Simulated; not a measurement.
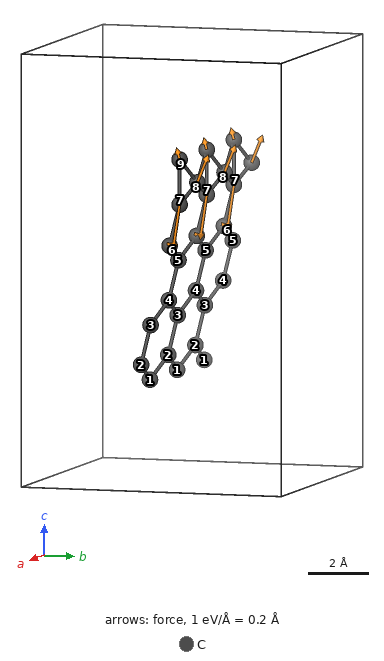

Starting geometry of a slab of composition C (cut from the P6/mmm phase) with the computed forces as orange arrows. A ball-and-stick model of the 3 repeat of the cell, with the vacuum cut short, seen slightly off an axis.

Case: C put at a top C site. The slab is the (1 0 1) face of C with C on it. 4 atoms are held fixed.

Theory: DFT PBEsol, scalar-relativistic, plane waves, PAW.

Input file:
```yaml
crystal:
  lattice:
    - [2.4588140219, 0.0, 0.0]
    - [-1.229407011, 8.7848638262, 0.0]
    - [0.0, 0.0, 25.8863084262]
  atoms:
    - { symbol: C, position: [0.039169795, 0.07833959, 0.3283589092] }
    - { symbol: C, position: [0.5489622438, 0.0979244875, 0.3549610355] }
    - { symbol: C, position: [0.5685471413, 0.1370942825, 0.4081652878] }
    - { symbol: C, position: [0.07833959, 0.1566791801, 0.4347674139] }
    - { symbol: C, position: [0.0983387834, 0.1966788025, 0.4884477989] }
    - { symbol: C, position: [0.6080952746, 0.2161916933, 0.5144632024] }
    - { symbol: C, position: [0.628851908, 0.2577090326, 0.5695623616] }
    - { symbol: C, position: [0.1376138347, 0.2752333422, 0.5927076331] }
    - { symbol: C, position: [0.628851908, 0.2577090326, 0.6290202654] }
basis:
  ecutwfc: 420
kpoints:
  mp_grid: { grid: [12, 4, 1] }
hamiltonian:
  xc: pbesol
scf:
  occupations: { method: gaussian, width: 0.1 }
output:
  forces: true
  eigenvalues: true
  write_density: true
  write_potential: true
  elf: true
  volumetric_format: npy
relax:
  adjacent_minimum: "off"
  f_tol: 0.03
  max_steps: 70
  constraints: [{ sites: [0, 1, 2, 3] }]
efield:
  axis: 3
  dipole_correction: true
  ramp_width: 0.04
```

Launched with:
```bash
dft run input.yaml --threads 1 --pin off --max-ram 2560MiB --backend cpu --events-out ev --progress --plain --runs-dir out
```

Question: Is this structure relaxed? If not, where do the atoms go?

Answer: It isn't relaxed: the largest force vector, on C7, is 8.05 eV/Å. The final displacements follow the starting forces only in part (cosine between the two patterns 0.46). The energy falls by 0.936 eV per cell of the calculation in 18 accepted moves (23 points after the start). Largest force component left free by the constraints: 8 eV/Å at the start, 0.03 eV/Å at the end. The line search rejected the trial steps at points 13, 15, 17 of the run, counted from 0. 2 steps only repeated the SCF at the same geometry. The forces were under the threshold at step 6 (counted from 0), but the run went on from there. The largest move is that of C9, 0.33 Å. The cell doesn't change. Near-neighbour distances that change, for instance: C7–C8 1.376 → 1.557 Å, C7–C9 1.539 → 1.704 Å, C8–C9 1.555 → 1.474 Å, C6–C7 1.472 → 1.400 Å. Bond angles that change, for instance: C7–C8–C7 126.6° → 104.3°, C6–C7–C9 165.7° → 145.1°, C9–C8–C9 104.5° → 113.0°. Cost: 18 min on 1 thread of Arm Neoverse V1, with other jobs on the host, peak memory 0.78 GiB.

Limits of the set-up: the periodic images lie only 2.5 Å apart, so the values are limited by the cell's size.
